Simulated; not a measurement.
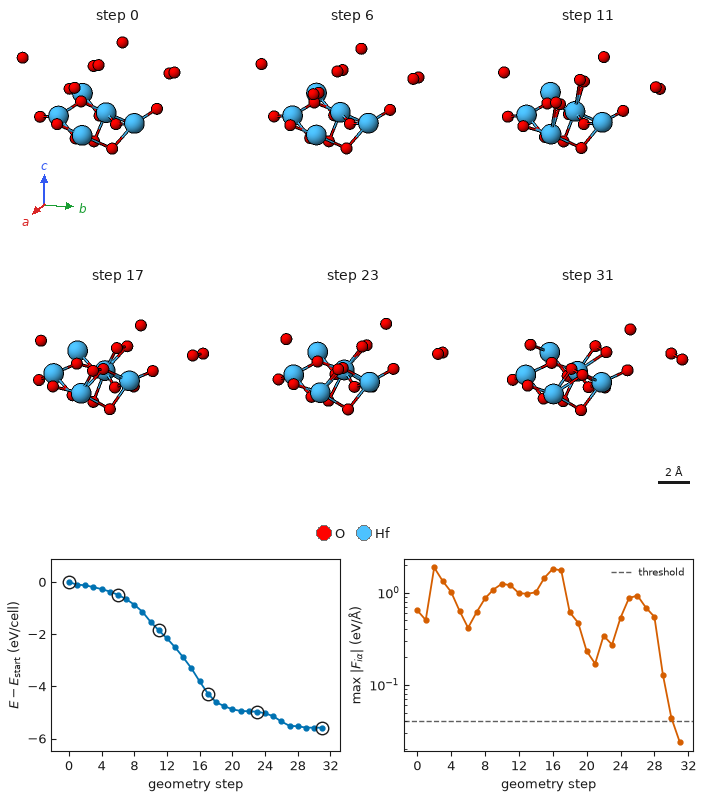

Frames of a constrained relaxation of a slab of composition Hf4O9 (cut from the P2_1/c phase), marked on the history of the run. A ball-and-stick model of the atoms within 5.8 Å of the atom that moves most (axes of the 1 × 2 repeat of the cell, outlined in the plane, without the vacuum (origin shifted)), seen from a free direction.

Case: 1 O2 a cell, tilted, over a bridge O-Hf site. The slab is the (0 0 1) face of HfO2 with O2 on it. 12 atoms are held fixed.

All numbers below come from an electronic-structure code, DFT PBE+D3(BJ), scalar-relativistic, plane waves, PAW. Set-up: plane-wave cutoff 420 eV; k-point mesh 3 × 3 × 1; occupations gaussian; smearing width 0.05 eV; collinear spin; dipole correction; atoms relaxed in a fixed cell; force threshold 0.04 eV/Å; at most 100 steps.

**What happens along the run?**

An O atom moves most: 3.65 Å at 51° to the normal (−c side). By element the largest moves are O 3.65 Å, Hf 0.21 Å. The lattice vectors keep their values. Among the contacts that change: Hf–O 5.953 → 2.182 Å, Hf–O 5.482 → 2.211 Å, Hf–O 3.982 → 2.292 Å, Hf–O 3.393 → 2.199 Å. New near contacts form, among them: Hf–O (3.39 → 2.20 Å), Hf–O (3.98 → 2.29 Å), Hf–O (5.48 → 2.21 Å), Hf–O (5.95 → 2.18 Å). Bond angles that change, for instance: Hf–O–Hf 129.1° → 141.3°, O–Hf–O 179.6° → 168.8°, O–Hf–O 151.0° → 140.3°. Over 31 geometry steps the energy falls by 5.581 eV per cell of the calculation. Largest force component left free by the constraints: 0.64 eV/Å at the start, 0.024 eV/Å at the end. The program noted that the starting moments weren't kept. The run may lie on a higher electronic state than the lowest, so the end point isn't shown to be the ground-state structure. Cost: 35 min on 8 threads of Arm Neoverse V1, on a shared host, peak memory 5.5 GiB. From step 0 to 6: an O atom moves most (0.98 Å), energy −0.488 eV per cell of the calculation. From step 6 to 11: an O atom moves most (0.94 Å), energy −1.361 eV per cell of the calculation. From step 11 to 17: an O atom moves most (1.11 Å), energy −2.422 eV per cell of the calculation. From step 17 to 23: an O atom moves most (0.99 Å), energy −0.696 eV per cell of the calculation. From step 23 to 31: an O atom moves most (0.76 Å), energy −0.614 eV per cell of the calculation.

```json
{"step": "0", "E − E(0), meV/atom": "0.00", "largest force component, eV/Å": "0.6424"}
{"step": "1", "E − E(0), meV/atom": "-3.82", "largest force component, eV/Å": "0.5045"}
{"step": "2", "E − E(0), meV/atom": "-4.78", "largest force component, eV/Å": "1.8729"}
{"step": "3", "E − E(0), meV/atom": "-7.52", "largest force component, eV/Å": "1.3369"}
{"step": "4", "E − E(0), meV/atom": "-10.37", "largest force component, eV/Å": "1.0161"}
{"step": "5", "E − E(0), meV/atom": "-13.96", "largest force component, eV/Å": "0.6323"}
{"step": "6", "E − E(0), meV/atom": "-18.79", "largest force component, eV/Å": "0.4150"}
{"step": "7", "E − E(0), meV/atom": "-25.14", "largest force component, eV/Å": "0.6115"}
{"step": "8", "E − E(0), meV/atom": "-33.36", "largest force component, eV/Å": "0.8658"}
{"step": "9", "E − E(0), meV/atom": "-43.84", "largest force component, eV/Å": "1.0795"}
{"step": "10", "E − E(0), meV/atom": "-58.66", "largest force component, eV/Å": "1.2503"}
{"step": "11", "E − E(0), meV/atom": "-71.13", "largest force component, eV/Å": "1.1993"}
{"step": "12", "E − E(0), meV/atom": "-83.02", "largest force component, eV/Å": "0.9853"}
{"step": "13", "E − E(0), meV/atom": "-96.30", "largest force component, eV/Å": "0.9712"}
{"step": "14", "E − E(0), meV/atom": "-111.19", "largest force component, eV/Å": "1.0086"}
{"step": "16", "E − E(0), meV/atom": "-146.49", "largest force component, eV/Å": "1.8108"}
{"step": "17", "E − E(0), meV/atom": "-164.30", "largest force component, eV/Å": "1.7408"}
{"step": "18", "E − E(0), meV/atom": "-177.08", "largest force component, eV/Å": "0.6126"}
{"step": "19", "E − E(0), meV/atom": "-182.87", "largest force component, eV/Å": "0.4704"}
{"step": "20", "E − E(0), meV/atom": "-187.64", "largest force component, eV/Å": "0.2324"}
{"step": "21", "E − E(0), meV/atom": "-189.93", "largest force component, eV/Å": "0.1694"}
{"step": "22", "E − E(0), meV/atom": "-190.53", "largest force component, eV/Å": "0.3406"}
{"step": "23", "E − E(0), meV/atom": "-191.05", "largest force component, eV/Å": "0.2726"}
{"step": "24", "E − E(0), meV/atom": "-193.39", "largest force component, eV/Å": "0.5333"}
{"step": "25", "E − E(0), meV/atom": "-197.78", "largest force component, eV/Å": "0.8726"}
{"step": "27", "E − E(0), meV/atom": "-212.03", "largest force component, eV/Å": "0.6869"}
{"step": "28", "E − E(0), meV/atom": "-212.53", "largest force component, eV/Å": "0.5465"}
{"step": "29", "E − E(0), meV/atom": "-214.56", "largest force component, eV/Å": "0.1292"}
{"step": "30", "E − E(0), meV/atom": "-214.66", "largest force component, eV/Å": "0.0439"}
{"step": "31", "E − E(0), meV/atom": "-214.66", "largest force component, eV/Å": "0.0238"}
```

Limits of the set-up: the periodic images lie only 5.1 Å apart, so the values are limited by the cell's size.
